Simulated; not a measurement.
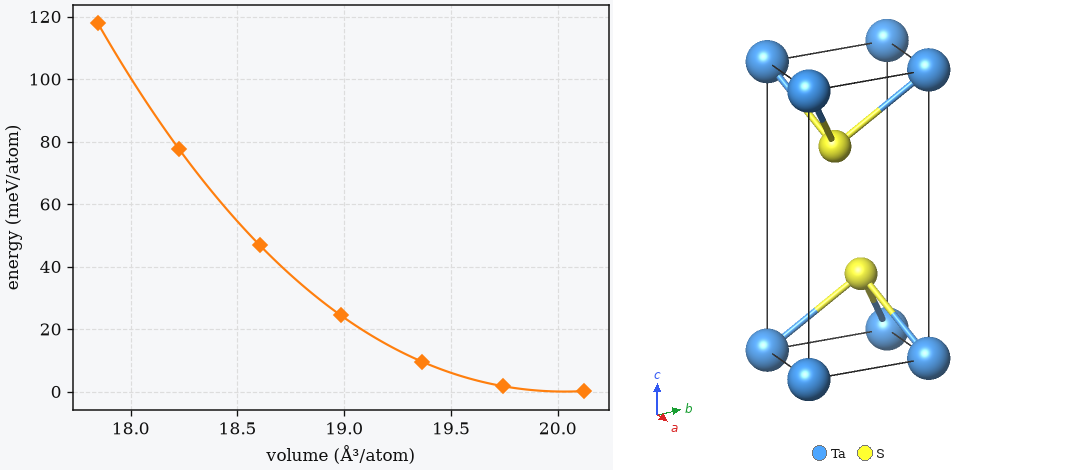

Plotted: energy against volume for TaS₂, space group P-3m1 (No. 164). The conventional cell is drawn beside the plot.

The given structure:
```yaml
crystal:
  lattice:
    - [3.35000, 0.00000, 0.00000]
    - [-1.67500, 2.90119, 0.00000]
    - [0.00000, 0.00000, 5.86000]
  atoms:
    - { symbol: Ta, position: [0.00000, 0.00000, 0.00000] }
    - { symbol: S, position: [0.66667, 0.33333, 0.75000] }
    - { symbol: S, position: [0.33333, 0.66667, 0.25000] }
```

How it was computed, with an electronic-structure code: all-electron LAPW DFT, no spin polarisation; energies at scaled volumes of the given cell, shape and fractions fixed, counted from the fit's minimum, third-order Birch-Murnaghan fit. Level: r2SCAN.

- k mesh: 9×9×5
- occupations: Fermi–Dirac
- smearing width: 0.05 eV
- potentials: all electron LAPW, scalar relativistic
- program settings: basis error eV/atom 0.002

This calculation gives: equilibrium volume 20.03 Å³/atom and bulk modulus 130 GPa.

Now the level changes from r2SCAN to LDA. Predict the effect.

The equilibrium volume falls from 20.03 to 19.18 Å³/atom (−4.2 %) and the bulk modulus rises from 130 to 138 GPa (+6.2 %).

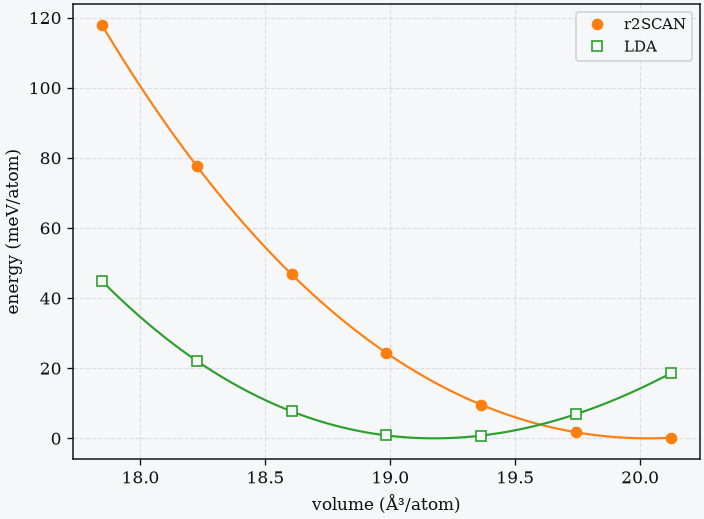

The two results together.

For both, limits of the calculation: the atomic fractions, and in a volume scan the shape, are frozen while scaling, which makes layered, chain and framework solids too stiff.

V0 and the bulk modulus come from third-order Birch–Murnaghan fits.

Wall times with 3 atoms in the input: LDA equation of state, 29 s; r2SCAN equation of state, 36 s. They ran on 2 threads of AMD EPYC 9R45 (Zen 5). This isn't a like-for-like benchmark. The hosts were shared, so the times are rough. The program was a development build.
